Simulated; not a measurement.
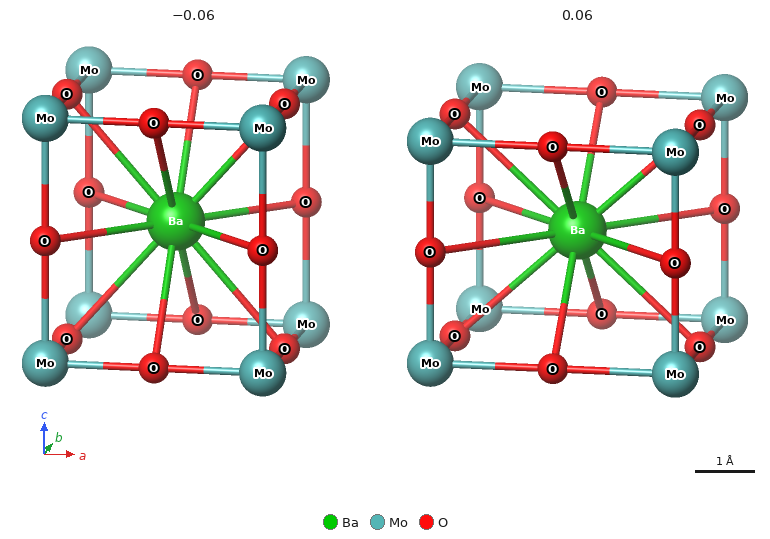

Crystalline BaMoO3 (set up in Pm-3m), under biaxial strain in the a–b plane (c relaxed, atoms fixed by symmetry), with energies (extrapolated to zero smearing) counted from the relaxed crystal, which is the row at zero. The picture shows the first and the last member. The picture is a ball-and-stick view of the cell of the calculation, seen slightly off an axis.

Computed with an electronic-structure code: DFT PBE, scalar-relativistic, plane waves, PAW. Settings: plane-wave cutoff 420 eV; k-point mesh 10 × 10 × 10; occupations gaussian; smearing width 0.1 eV; no spin polarisation; force threshold 0.008 eV/Å.

```
strain  energy (meV/atom)  a (Å)  c (Å)
 −0.06             116.23  3.816  4.323
 −0.04                  ?      ?      ?
 −0.02              11.22  3.978  4.129
   0.0               0.00  4.060  4.060
  0.02               8.40  4.141  3.993
  0.04              34.65  4.222  3.951
  0.06              78.42  4.303  3.919
```

### One row is withheld. What does the calculation give there?

A parabola through three neighbouring rows (−0.06, −0.02, 0.0) gives, with Lagrange weights, (0.3333)(116.23) + (1.0000)(11.22) + (−0.3333)(0.00) = 49.96 meV/atom. The calculation gives 49.07 meV/atom (a = 3.897 Å, c = 4.228 Å). The estimate is 0.89 meV/atom too high. From the first member to the last: Ba–O 2.698 → 3.043 Å, Mo–O 1.908 → 2.152 Å, Mo–O 2.161 → 1.959 Å.

The whole series:

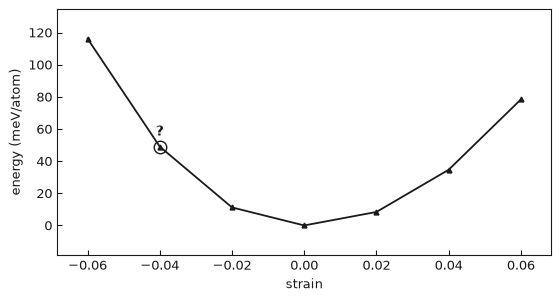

Wall time of the runs with 5 atoms in the input, where recorded: PBE single point, 9.2 s on one thread of Intel Xeon Platinum 8259CL (Skylake/Cascade Lake); PBE cell relaxation (6 runs), 49 s to 1.8 min each on one thread of AMD EPYC 7R43 (Zen 3). Launch command: `dft run input.yaml --threads 1 --pin off --max-ram 2560MiB --backend cpu --events-out ev --progress --plain --runs-dir out`. Each time covers all that its run computed. The hosts were shared with other jobs. The program was a development build.
